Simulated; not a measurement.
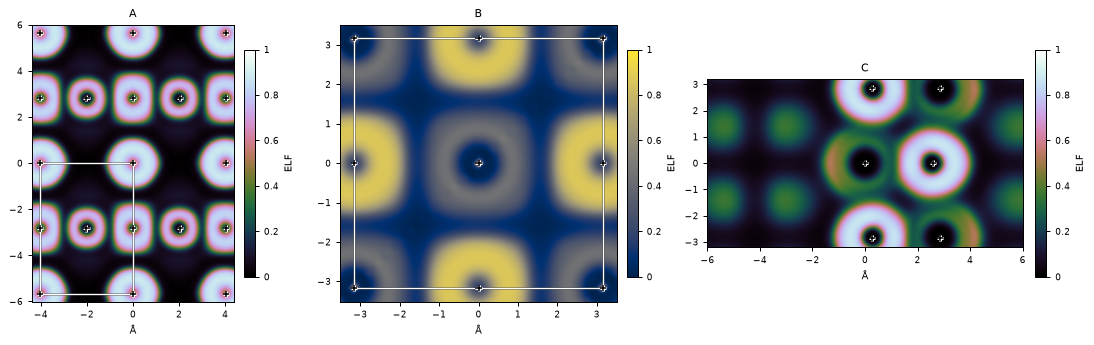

The electron localisation function of 3 systems, each on a plane through atoms (crosses mark nuclei in the plane).

The calculation used DFT PBEsol, scalar-relativistic, plane waves, PAW.

System 1: TlCl, the (010) plane of the conventional cell. Space group Fm-3m; a structure from a database of computed crystals, not necessarily the ambient phase.

System 2: KTaO3, the (011̄) plane of the conventional cell. Space group P4/mmm; a structure from a database of computed crystals, not necessarily the ambient phase; changed on purpose from its base cell (biaxial strain in the a-b plane, c and atoms relaxed: +1.5 %); computed pressure about −5 GPa in this cell.

```cif
data_structure
_symmetry_space_group_name_H-M 'P 1'
_symmetry_Int_Tables_number 1
_cell_length_a 4.0454
_cell_length_b 4.0454
_cell_length_c 3.9655
_cell_angle_alpha 90.000
_cell_angle_beta 90.000
_cell_angle_gamma 90.000
_cell_volume 64.90
loop_
_atom_site_label
_atom_site_type_symbol
_atom_site_fract_x
_atom_site_fract_y
_atom_site_fract_z
_atom_site_occupancy
K1 K 0.50000 0.50000 0.50000 1
Ta1 Ta 0.00000 0.00000 0.00000 1
O1 O 0.00000 0.50000 0.00000 1
O2 O 0.00000 0.00000 0.50000 1
O3 O 0.50000 0.00000 0.00000 1
```

System 3: SnS, the (101) plane of the conventional cell. Space group Cmcm.

```yaml
crystal:
  lattice:
    - [4.03794, 0.00000, 0.00000]
    - [0.00000, 11.30349, 0.00000]
    - [0.00000, 0.00000, 4.03919]
  atoms:
    - { symbol: Sn, position: [0.00000, 0.12325, 0.25000] }
    - { symbol: Sn, position: [0.50000, 0.62325, 0.25000] }
    - { symbol: Sn, position: [0.00000, 0.87675, 0.75000] }
    - { symbol: Sn, position: [0.50000, 0.37675, 0.75000] }
    - { symbol: S, position: [0.00000, 0.35225, 0.25000] }
    - { symbol: S, position: [0.50000, 0.85225, 0.25000] }
    - { symbol: S, position: [0.00000, 0.64775, 0.75000] }
    - { symbol: S, position: [0.50000, 0.14775, 0.75000] }
```

Question: Match each panel to its system.

Answer: Panel A is system 2, KTaO3: the plane holds K, Ta and O. K–O (2.83 Å): the ELF is about 0.05 at the midpoint (an ionic contact with no shared pair). Panel B is system 1, TlCl: the plane holds Tl and Cl. Tl–Cl (3.17 Å): the ELF is about 0.10 at the midpoint; no localised pair shows between them. Panel C is system 3, SnS: the plane holds Sn and S. Sn–S (2.59 Å): the ELF peaks at about 0.85 in the valence shell of S, 0.8 Å from its nucleus, and is about 0.50 at the midpoint.

Time and hardware: 3 timed runs behind this (PBEsol cell relaxation; inputs of 2 to 5 atoms) took 15 to 48 s of wall time each, on 1 to 2 threads of Arm Neoverse N1 or Arm Neoverse V1. Launch command of the longest: `dft run input.yaml --threads 1 --pin off --max-ram 2560MiB --backend cpu --events-out ev --progress --plain --runs-dir out`. The hosts were shared, so the times are rough. The program was a development build.
